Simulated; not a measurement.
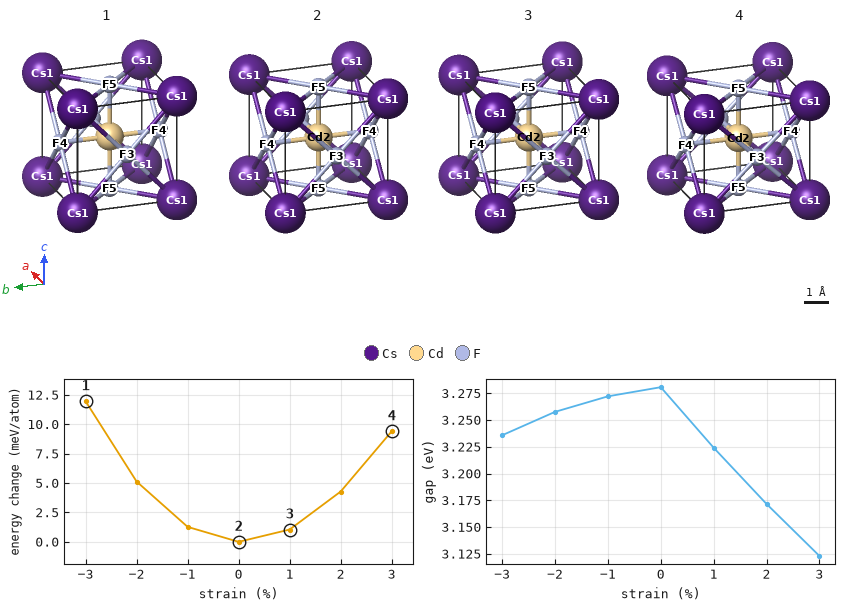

Members of a series of calculations on solid CsCdF3 (set up in Pm-3m), marked on the first curve. A ball-and-stick model of the cell of the calculation, seen from a free direction.

These are results of DFT PBE, scalar-relativistic, plane waves, PAW, not measurements. (plane-wave cutoff 420 eV; k-point mesh 6 × 6 × 6; occupations gaussian; smearing width 0.02 eV; no spin polarisation)

**Describe the series.**

Biaxial strain in the a–b plane, c and atoms relaxed. 1 (strain −3.0 %): energy change 12.0 meV/atom, volume 18.21 Å³ per atom, gap 3.24 eV. 2 (strain 0.0 %): energy change 0.0 meV/atom, volume 18.88 Å³ per atom, gap 3.28 eV. 3 (strain 1.0 %): energy change 1.0 meV/atom, volume 19.13 Å³ per atom, gap 3.22 eV. 4 (strain 3.0 %): energy change 9.4 meV/atom, volume 19.64 Å³ per atom, gap 3.12 eV. The rest compares 1 with 4. The drawn cell changes as follows: a = b 4.417 → 4.690 Å (+6.2 %), c 4.668 → 4.464 Å (−4.4 %); the volume changes by +7.8 %. Some distances before and after: Cs–F 3.123 → 3.316 Å, Cd–F 2.208 → 2.345 Å, Cd–F 2.334 → 2.232 Å.

Wall times with 5 atoms in the input, where recorded: PBE single point, 1.5 s on one thread of Intel Xeon 6975P-C (Granite Rapids); PBE cell relaxation (6 runs), 16 to 24 s each on one thread of Intel Xeon Platinum 8488C (Sapphire Rapids). This isn't a like-for-like benchmark. The hosts were shared with other jobs. The program was a development build.
